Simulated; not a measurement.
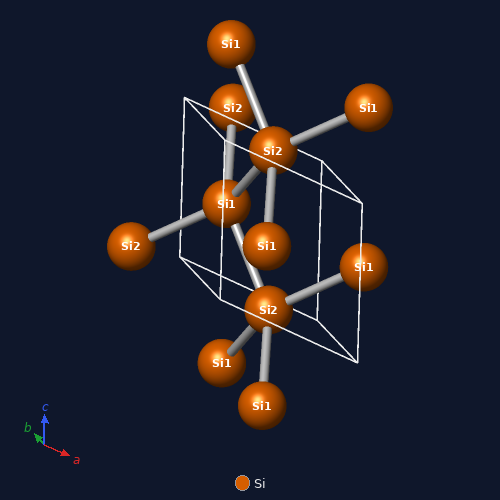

The system is Si (I4_1/amd, No. 141; 2 atoms in the cell); the picture shows the reference structure. The cell is strained homogeneously, by one strain along x and y and another along z, with fractional coordinates fixed (x along [1 0 0], z along [0 0 1] of the conventional cell). The first coordinate is: strain along x and y; the second: strain along z. The scan uses a 5 × 5 grid. Points are written as (first, second). Energies are in meV/atom, from the lowest grid point. The reference cell is the one listed in the database, not relaxed at this level. These are results of DFT PBE, scalar-relativistic, plane waves, PAW, not measurements. Settings: cutoff 420 eV, k-mesh 20×20×20, gaussian smearing 0.15 eV, no spin polarisation.

Its coordinates:

```yaml
crystal:
  lattice:
    - [-2.37137, 2.37137, 1.32927]
    - [2.37137, -2.37137, 1.32927]
    - [2.37137, 2.37137, -1.32927]
  atoms:
    - { symbol: Si, position: [0.25000, 0.75000, 0.50000] }
    - { symbol: Si, position: [0.50000, 0.50000, 0.00000] }
```

Range: strain along x and y from −3.0 to 3.0 %; strain along z from −3.0 to 3.0 %.

Question: What will the energy surface look like?

Answer: The lowest grid point is at (1.5 %, 0.0 %). No other kind of well shows on this grid. The highest grid point, (−3.0 %, −3.0 %), lies 82.6 meV/atom above the lowest. Round the minimum the valley is somewhat tilted: raising strain along x and y shifts the best value of strain along z downwards (coupling k₁₂/√(k₁₁k₂₂) about 0.5).

```tsv
strain along z ↓, strain along x and y →	−3.0	−1.5	0.0	1.5	3.0
3.0	42.8	17.3	5.9	6.9	18.7
1.5	47.9	18.6	3.9	2.0	11.2
0.0	55.8	22.7	4.8	0.0	6.3
−1.5	67.0	30.4	9.2	1.3	4.4
−3.0	82.6	42.3	17.7	6.3	6.0
```

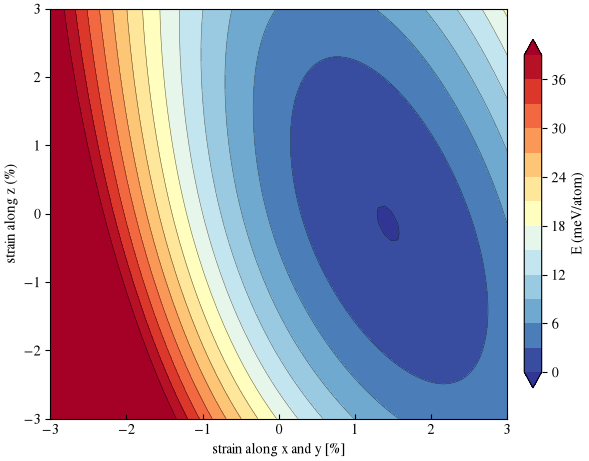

Drawn: filled contours, one colour for all values above the top of the scale. Between grid points the surface is interpolated.
